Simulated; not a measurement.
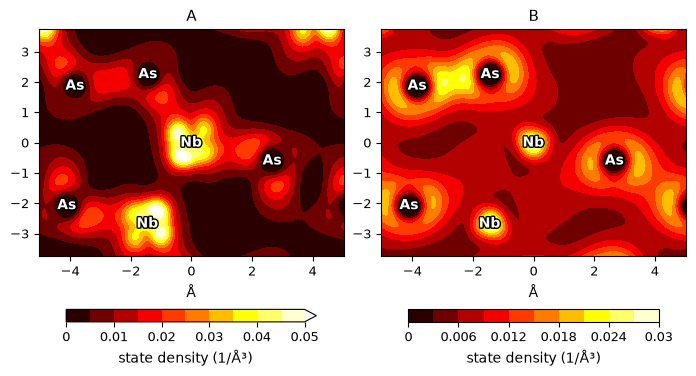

NbAs₂: densities of the states in two energy windows, on the (010) plane of the conventional cell.

Space group C2/m; the calculation finds a residual pressure of about −2 GPa at this fixed cell.

Theory: DFT PBEsol, scalar-relativistic, plane waves, PAW.

In a PAW calculation such maps are meaningful between the atoms, not at the nuclei.

Q: Match the panels to the energy ranges (zero at the Fermi level): −6.2 to −4.1 eV and −1.2 to 0.0 eV.

A: Panel A: −1.2 to 0.0 eV, the filled states just under the Fermi level, mainly Nb 4d (50 %) and As 4p (50 %).
Panel B: −6.2 to −4.1 eV, the lower third of the occupied valence band, mainly As 4p (70 %) and Nb 4d (20 %).
The characters are Löwdin shares on a minimal set of atomic orbitals.

Run time: 3.9 min on 2 threads of Arm Neoverse N1 (shared host), peak memory 2.5 GiB.
